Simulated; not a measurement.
Al$_{3}$Au: several calculations on one system

Part 1: A change

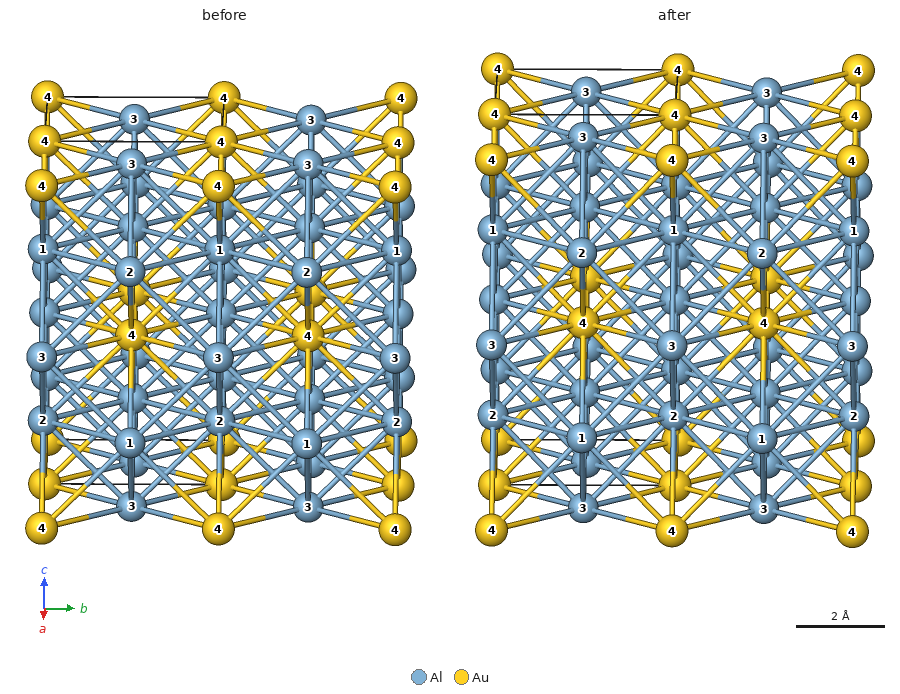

Left: a symmetric starting cell of Al₃Au. Right: the same structure after one change, at the same scale. A ball-and-stick model of the conventional cell (2 times the calculation's cell), repeated 2 × 2 × 1 with one cell outlined, seen from a free direction. Lengths and directions refer to the drawn axes.

The calculation used DFT PBE, scalar-relativistic, plane waves, PAW. (plane-wave cutoff 420 eV; k-point mesh 14 × 14 × 14; occupations gaussian; smearing width 0.1 eV; no spin polarisation)

Question: What was changed?

Answer: The cell is strained by +8.1 % along c and +2.1 % across it (volume +12.7 %), the atoms keeping their fractional coordinates. No relaxation follows. The starting cell wasn't computed here and needn't be at equilibrium, so the pressure needn't be due to the change alone.

Question: What does the change do?

Answer: The pressure is −7.8 GPa (not all of it need come from the change, since the unchanged cell can be under pressure at this level too). The principal stresses (compression positive) are −9.1 GPa along c and −7.1 GPa across it. All forces vanish by symmetry. Among the bonded contacts that change: Al–Au 2.866 → 2.925 to 3.014 Å, Al–Al 2.866 → 2.925 to 3.014 Å. The space group stays I4/mmm (No. 139).

Part 2: A change

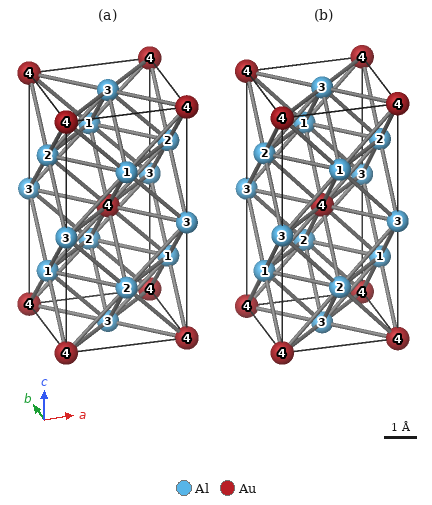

Left: a symmetric starting cell of Al3Au. Right: the same structure after one change, at the same scale. Style: ball-and-stick. Shown: the conventional cell (2 times the calculation's cell), from a free direction. Lengths and directions refer to the drawn axes.

The calculation used an electronic-structure code, DFT PBE, scalar-relativistic, plane waves, PAW. (plane-wave cutoff 420 eV; k-point mesh 14 × 14 × 14; occupations gaussian; smearing width 0.1 eV; no spin polarisation)

Question: What distinguishes the right structure from the left one?

Answer: The cell is strained by +1.7 % along c and −4.3 % across it (volume −6.8 %), the atoms keeping their fractional coordinates. No relaxation follows. The starting cell wasn't computed here and needn't be at equilibrium, so the pressure needn't be due to the change alone.

Question: How do the computed properties respond?

Answer: Among the bonded contacts that change: Al–Al 2.866 → 2.742 to 2.831 Å, Al–Au 2.866 → 2.742 to 2.831 Å. The space group stays I4/mmm (No. 139). The pressure is 8.8 GPa (not all of it need come from the change, since the unchanged cell can be under pressure at this level too). The principal stresses (compression positive) are 3.8 GPa along c and 11.3 GPa across it. All forces vanish by symmetry.

Part 3: Distortion

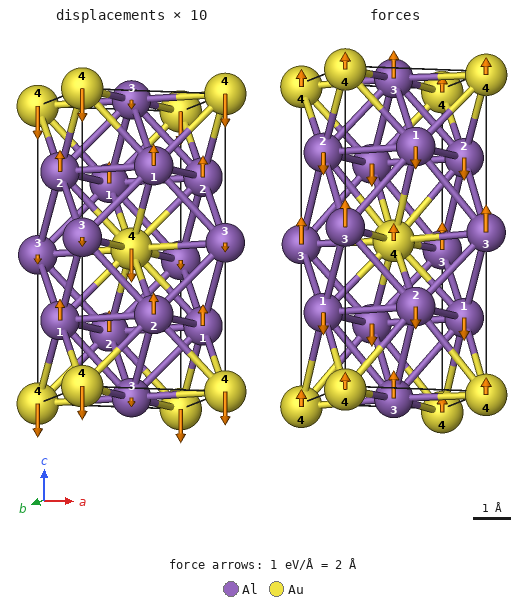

Left: a symmetric starting cell of Al3Au, with orange arrows for the displacements applied to it (without the part that the change of the cell carries along). Right: the displaced structure with the computed forces. Besides, the cell is strained by +7.5 % along c and −1.5 % across it (volume +4.4 %). Style: ball-and-stick. Shown: the conventional cell (2 times the calculation's cell), from a free direction. Lengths and directions refer to the drawn axes.

Level of theory: DFT PBE, scalar-relativistic, plane waves, PAW. Settings: plane-wave cutoff 420 eV; k-point mesh 14 × 14 × 14; occupations gaussian; smearing width 0.1 eV; no spin polarisation.

Question: How do the forces relate to the distortion?

Answer: Atoms are displaced by up to 0.09 Å (root mean square over those that move 0.06 Å) relative to the cell: Al1 0.06 Å along +c, Au4 0.09 Å along −c. No relaxation follows. The starting cell wasn't computed here and needn't be at equilibrium, so the pressure needn't be due to the change alone. Among the bonded contacts that change: Al–Au 2.866 → 2.823 to 3.071 Å, Al–Al 2.866 → 2.822 to 3.021 Å. The space group (tolerance 0.01 Å) goes from I4/mmm (No. 139) to I4mm (No. 107). The pressure is −2.0 GPa (not all of it need come from the change, since the unchanged cell can be under pressure at this level too). The principal stresses (compression positive) are −5.2 GPa along c and −0.4 GPa across it. The largest force is 0.39 eV/Å, on Al3, along +c. The forces mostly point back along the displacements (cosine −0.86).

Cost: 3 timed runs behind this (PBE single point; inputs of 4 atoms) needed 37 to 84 s of wall time each, on one thread (processor not recorded). Launch command: `dft run input.yaml --threads 1 --pin off --max-ram 1331MiB --backend cpu --events-out ev --progress --plain --runs-dir out`. The program was a development build.
